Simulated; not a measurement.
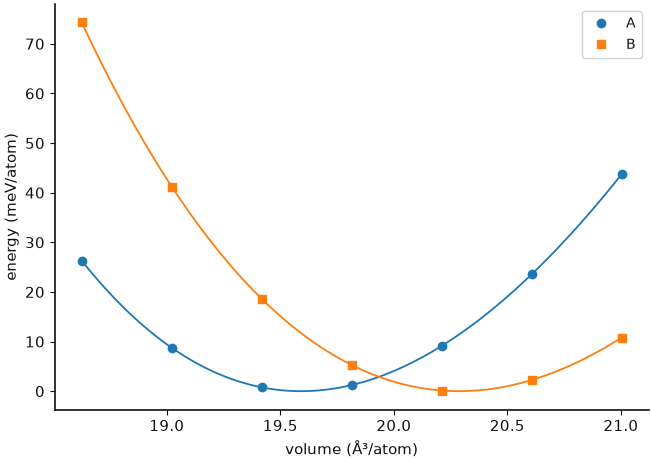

The figure compares two calculations of the energy against volume, each curve from its own zero. The first is for SnPt, space group P6_3/mmc (No. 194).

The cell holds 4 atoms.

Method: plane-wave DFT, no spin polarisation; energies at scaled volumes of the given cell, shape and fractions fixed, counted from the fit's minimum, third-order Birch-Murnaghan fit. Level: LDA.

| setting | value |
| --- | --- |
| k mesh | 8×8×5 |
| occupations | Fermi–Dirac |
| smearing width | 0.05 eV |
| potentials | built-in PAW |
| wave cutoff | 420 eV |
| density cutoff | 1680 eV |

In the second, the level changes from LDA to r2SCAN. The second calculation uses wave cutoff 500.0 eV.

Which of A and B is the second calculation, and what did the change do?

B. The equilibrium volume rises from 19.59 to 20.29 Å³/atom (+3.6 %) and the bulk modulus falls from 159 to 147 GPa (−7.5 %).

For both, limits of the calculation: spin-orbit coupling left out, heavy elements; shape and atomic fractions are frozen while scaling, which makes layered, chain and framework solids too stiff.

V0 and the bulk modulus come from third-order Birch–Murnaghan fits.

Wall times with 4 atoms in the input: LDA single point (7 runs), 3.2 to 4.4 s each; r2SCAN single point (7 runs), 8 to 12 s each; LDA equation of state, 26 s; r2SCAN equation of state, 65 s. They ran on one thread of Intel Xeon at 2.3 GHz. The times give a sense of scale, and aren't a controlled comparison. The hosts were shared with other jobs. The program was a development build.
